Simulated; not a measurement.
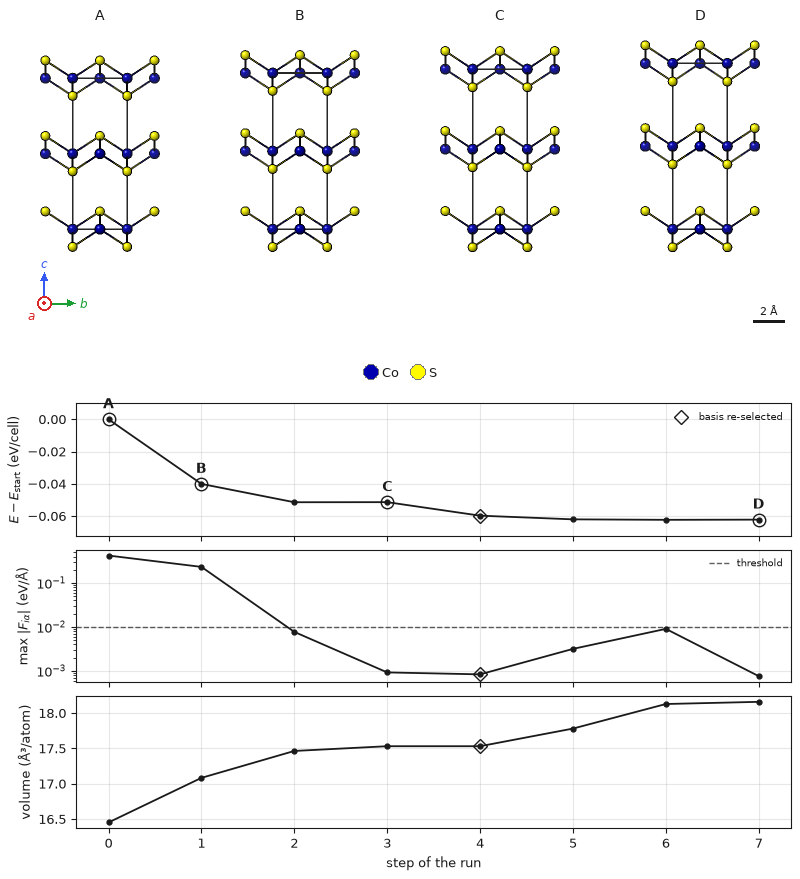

Frames of a relaxation of a crystal of CoS (set up in P4/nmm), marked on the history of the run. Style: ball-and-stick. Shown: the cell of the calculation, along the a axis.

Case: antiferromagnetic, doubled cell, propagation vector (0, 0, 1/2).

Level of theory: DFT PBE, scalar-relativistic, plane waves, PAW.

The input:
```yaml
crystal:
  lattice:
    - [3.62337525, 0.0, 0.0]
    - [0.0, 3.62337525, 0.0]
    - [0.0, 0.0, 10.02577188]
  atoms:
    - { symbol: Co, position: [0.0, 0.0, 0.0], spin: 3.0 }
    - { symbol: Co, position: [0.5, 0.5, 0.0], spin: 3.0 }
    - { symbol: S, position: [0.5, 0.0, 0.38254745] }
    - { symbol: S, position: [0.0, 0.5, 0.11745255] }
    - { symbol: Co, position: [0.0, 0.0, 0.5], spin: -3.0 }
    - { symbol: Co, position: [0.5, 0.5, 0.5], spin: -3.0 }
    - { symbol: S, position: [0.5, 0.0, 0.88254745] }
    - { symbol: S, position: [0.0, 0.5, 0.61745255] }
basis:
  ecutwfc: 420
kpoints:
  mp_grid: { grid: [12, 12, 4] }
hamiltonian:
  xc: pbe
scf:
  occupations: { method: gaussian, width: 0.1 }
  lower_state_search: "off"
output:
  forces: true
  stress: true
  eigenvalues: true
  populations: true
magnetization:
  spin_polarized: true
relax:
  adjacent_minimum: "off"
  f_tol: 0.01
  max_steps: 60
  cell: { stress_tol: 0.05 }
```

Launched with:
```bash
dft run input.yaml --threads 1 --pin off --max-ram 2560MiB --backend cpu --events-out ev --progress --plain --runs-dir out
```

Question: Describe the path.

Answer: The run was cut off at its time limit before the relaxation converged, so the last structure is only a point on the way. The largest moves relative to the cell, 0.089 Å, are those of S3, S4, S7 and S8. S3 goes along +c. Co stays in place. The volume changes by +10.4 %, with a = b 3.623 → 3.633 Å (+0.3 %), c 10.026 → 11.006 Å (+9.8 %). Near-neighbour distances that change, for instance: Co1–S4 2.161 → 2.179 Å. The space group stays P4/nmm (No. 129). The energy falls by 62.1 meV per cell of the calculation in 6 accepted moves (7 points after the start). Largest force component: 0.42 eV/Å at the start, 0.00076 eV/Å at the end. Pressure: 3.03 GPa at the start and 0.01 GPa at the end. The SCF was repeated once at an unchanged geometry on a basis and grid sized afresh for the cell, which shifted the energy by 8.4 meV per cell of the calculation at most. Cost: 9.6 min on 1 thread of Arm Neoverse V1, with other jobs on the host, peak memory 1.1 GiB. Energy changes below include the shifts from bases selected anew. From step 0 to 1: S atoms move most (0.03 Å), volume +3.8 %, energy −40.0 meV per cell of the calculation. From step 1 to 3: volume +2.6 %, energy −11.3 meV per cell of the calculation. From step 3 to 7: S atoms move most (0.04 Å), volume +3.6 %, energy −10.8 meV per cell of the calculation.

| step | E − E(0), meV/atom | largest force component, eV/Å | pressure, GPa | volume, Å³/atom | note |
| --- | --- | --- | --- | --- | --- |
| 0 | 0.00 | 0.4218 | 3.03 | 16.453 |  |
| 1 | -5.00 | 0.2328 | 1.43 | 17.084 |  |
| 2 | -6.42 | 0.0077 | 0.07 | 17.465 |  |
| 3 | -6.42 | 0.0009 | 0.00 | 17.532 |  |
| 4 | -7.46 | 0.0008 | 0.14 | 17.532 | same geometry, new basis |
| 5 | -7.75 | 0.0032 | 0.10 | 17.782 |  |
| 6 | -7.78 | 0.0090 | 0.06 | 18.130 |  |
| 7 | -7.77 | 0.0008 | 0.01 | 18.160 |  |
